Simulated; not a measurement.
System: Cs2TiF6, space group P-3m1, 9 atoms in the cell, relaxed with r2SCAN; a = 6.205 Å, c = 4.974 Å (hexagonal axes). Starting point: PBE, built-in PAW set, no spin polarisation, no spin-orbit coupling, 6×6×4 k mesh, 420 eV cutoff, fixed occupations. Many-body step: G0W0 with empty bands 495, screening cutoff 120 eV and frequency treatment contour deformation.

In PBE the smallest gap over these k points is 5.08 eV, with direct gaps of 5.08 eV at Γ, 5.12 eV at L and 5.14 eV at M.

**What does G0W0 give?**

Over the k points that were corrected, the smallest gap goes from 5.08 eV in PBE (Γ to L) to 9.12 eV in G0W0 (Γ to L), a change of +4.04 eV (+80 %). Counted from the valence top, the lowest empty level moves by +4.04 eV at Γ, +4.04 eV at L and +4.04 eV at M; over the 24 points that were corrected the shifts run from +4.04 to +4.06 eV: a spread of 0.02 eV on a mean of 4.05 eV, so one scissor shift describes this level well. The quasiparticle weight (renormalisation factor) lies between 0.75 and 0.76 for the top filled and first empty levels.

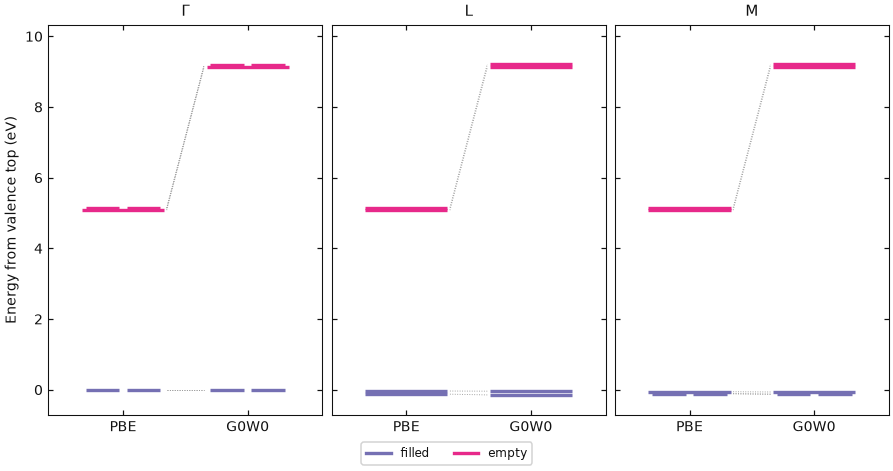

Levels at Γ, L and M in PBE and in G0W0, each set counted from its own valence top. Degenerate partners of corrected states are drawn at the same energy.

```
k point  PBE direct gap (eV)  G0W0 direct gap (eV)
      Γ                 5.08                  9.12
      L                 5.12                  9.16
      M                 5.14                  9.19
```

Bands, cutoffs and mesh are finite, so these values aren't at the basis limit.
